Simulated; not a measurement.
Here is a crystal structure:

```cif
data_structure
_symmetry_space_group_name_H-M 'P 1'
_symmetry_Int_Tables_number 1
_cell_length_a 5.7729
_cell_length_b 5.7729
_cell_length_c 24.8611
_cell_angle_alpha 90.000
_cell_angle_beta 90.000
_cell_angle_gamma 120.000
_cell_volume 717.54
loop_
_atom_site_label
_atom_site_type_symbol
_atom_site_fract_x
_atom_site_fract_y
_atom_site_fract_z
_atom_site_occupancy
Ti1 Ti 0.33333 0.16667 0.33560 1
Ti2 Ti 0.33333 0.66667 0.33560 1
Ti3 Ti 0.83333 0.16667 0.33560 1
Ti4 Ti 0.83333 0.66667 0.33560 1
Ti5 Ti 0.16667 0.33333 0.42759 1
Ti6 Ti 0.16667 0.83333 0.42759 1
Ti7 Ti 0.66667 0.33333 0.42759 1
Ti8 Ti 0.66667 0.83333 0.42759 1
Ti9 Ti 0.35085 0.17543 0.52290 1
Ti10 Ti 0.32843 0.66425 0.51943 1
Ti11 Ti 0.82901 0.16388 0.52391 1
Ti12 Ti 0.82878 0.66520 0.52389 1
Ti13 Ti 0.17121 0.32293 0.61037 1
Ti14 Ti 0.17073 0.84766 0.61031 1
Ti15 Ti 0.69239 0.34610 0.61850 1
Ti16 Ti 0.65356 0.82708 0.61358 1
C1 C 0.32605 0.66307 0.65880 1
O1 O 0.05090 0.52532 0.66440 1
```

**Summarise the structure in words.**

The material is Ti16CO. The cell comprises 1 formula unit: 16 Ti, 1 C, 1 O.

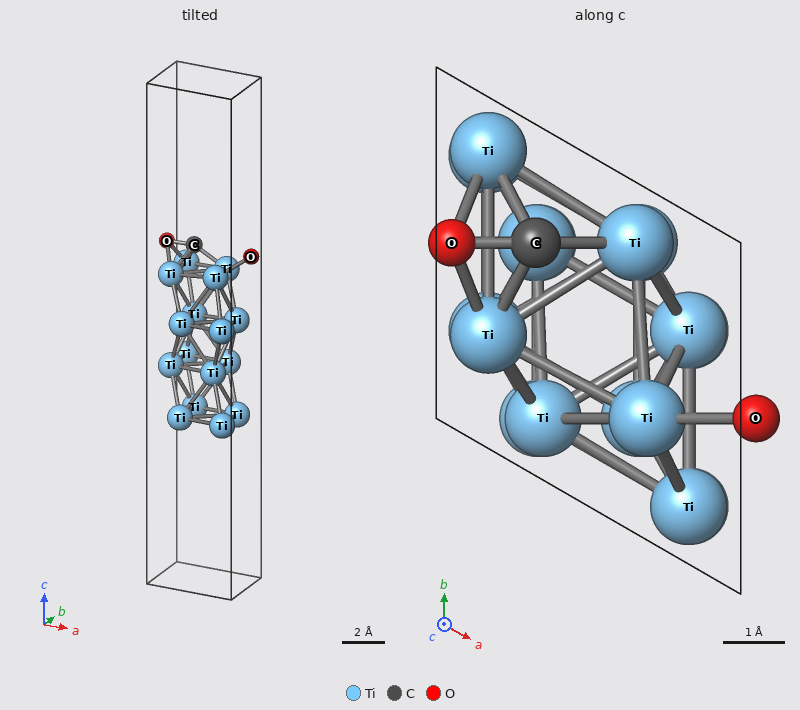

The crystal in a ball-and-stick representation, seen slightly off an axis and along the c axis. One simulation cell is outlined, and atoms on its boundary appear in each equivalent place. Colours: titanium blue, carbon dark grey, oxygen red.

Origin of the cell: a structure based on an entry of the Crystallography Open Database, from which, or from its relaxed cell, a slab was cut and an adsorbate added. The atoms were relaxed in a fixed cell with DFT PBE+D3(BJ), scalar-relativistic, plane waves, PAW, but for eight held in place.

The PBE+D3(BJ) relaxation behind this (18 atoms in its input) took 3 min of wall time on 4 threads of AMD EPYC 9R45 (Zen 5), with a peak memory of 2.3 GiB. Command: `dft run input.yaml --threads 4 --pin off --max-ram 10240MiB --backend cpu --events-out ev --progress --plain --runs-dir out`. The host was shared, so the time is rough. The program was a development build.
